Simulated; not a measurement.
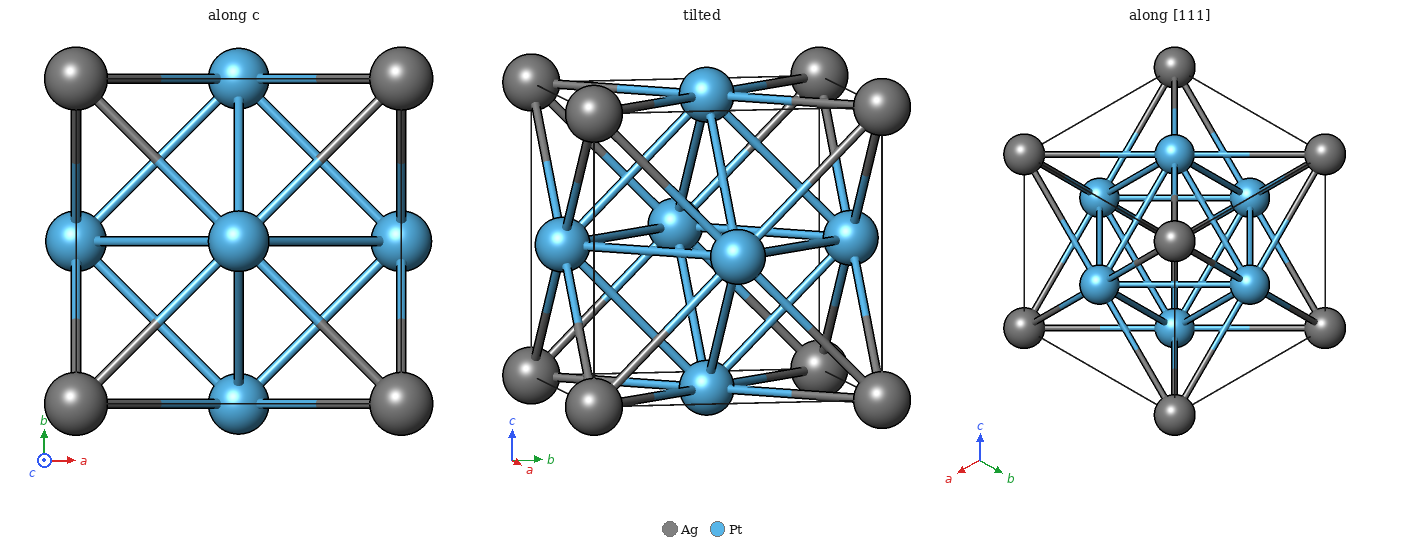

Crystal structure, ball-and-stick style, seen along the c axis, slightly off an axis and along [111]. The parallelepiped is the conventional unit cell. Cell: a = 3.964 Å, b = 3.964 Å, c = 3.964 Å, α = 90.00°, β = 90.00°, γ = 90.00°.

Characterise what is shown.

- The stoichiometry is AgPt$_{3}$.
- The atoms follow space group Pm-3m (No. 221); the Bravais lattice is primitive cubic.
- The prototype is Cu₃Au (L1₂) type.
- One cell contains 1 Ag, 3 Pt, 4 atoms in all.
- Around each Ag lie twelve Pt in a cuboctahedral arrangement at about 2.8 Å. The Pt atoms are each bonded to eight Pt and four Ag in a cuboctahedral arrangement (about 2.8 Å to Pt, 2.8 Å to Ag).
- The bonds build a three-dimensional framework.

Starting structure: a structure based on an entry of the Crystallography Open Database. Earlier steps of the study may have refined or changed the cell and positions. It went into a calculation with the program.

At this level of theory the cell isn't at rest (compressed, at 6 GPa), so its distances can differ from those at equilibrium, the more so the softer the solid.

The PBE single point with spin-orbit coupling behind this (4 atoms in its input) needed 7.6 s on 8 threads of Arm Neoverse V1, with a peak memory of 1 GiB. Launch command: `dft run input.yaml --threads 8 --pin off --max-ram 15360MiB --backend cpu --events-out ev --progress --plain --runs-dir out`. The host was shared with other jobs. The program was a development build.
